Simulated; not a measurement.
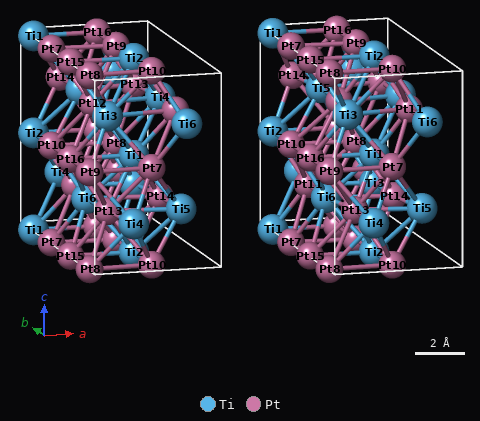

Two geometries of a crystal of Ti₃Pt₅ (built on the database_72 type) (coarse preliminary run), drawn at one scale. One is the start of a relaxation, the other its converged end. Style: ball-and-stick. Shown: the conventional cell (2 times the calculation's cell) (origin shifted), slightly off an axis. Lengths and directions refer to the drawn axes.

All numbers below come from DFT PBE, scalar-relativistic, plane waves, PAW. Set-up: plane-wave cutoff 420 eV; k-point mesh 4 × 4 × 4; occupations gaussian; smearing width 0.1 eV; no spin polarisation; cell and atoms relaxed; force threshold 0.04 eV/Å; at most 70 steps.

### Which one is relaxed?

The right one is the relaxed one. Case: structure reported for this formula (Ibam, No. 72). After 5 accepted moves (6 points after the start) the energy has fallen by 1.655 eV per cell of the calculation. Largest force component: 2.9 eV/Å at the start, 0.008 eV/Å at the end. The pressure goes from 9.18 to −0.01 GPa. The SCF was repeated once at an unchanged geometry on a basis and grid sized afresh for the cell, which shifted the energy by 2.5 meV per cell of the calculation at most. The largest moves relative to the cell, 0.29 Å, are those of Pt11, Pt12, Pt13 and Pt14. Pt13 goes along +a. Largest moves by element: Pt 0.29 Å, Ti 0.03 Å. Cell: a 5.441 → 5.486 Å (+0.8 %), b 10.953 → 11.063 Å (+1.0 %), c 8.169 → 8.259 Å (+1.1 %). Volume +3.0 %. Among the contacts that change: Ti3–Pt11 2.450 → 2.764 Å, Ti3–Pt11 (another image) 3.052 → 2.798 Å, Pt11–Pt15 2.667 → 2.841 Å, Pt10–Pt12 2.933 → 3.103 Å. The space group stays Ibam (No. 72). Cost: 98 s on 4 threads of AMD EPYC 7R43 64-Core Processor (Zen 3), on a shared host, peak memory 1.4 GiB.
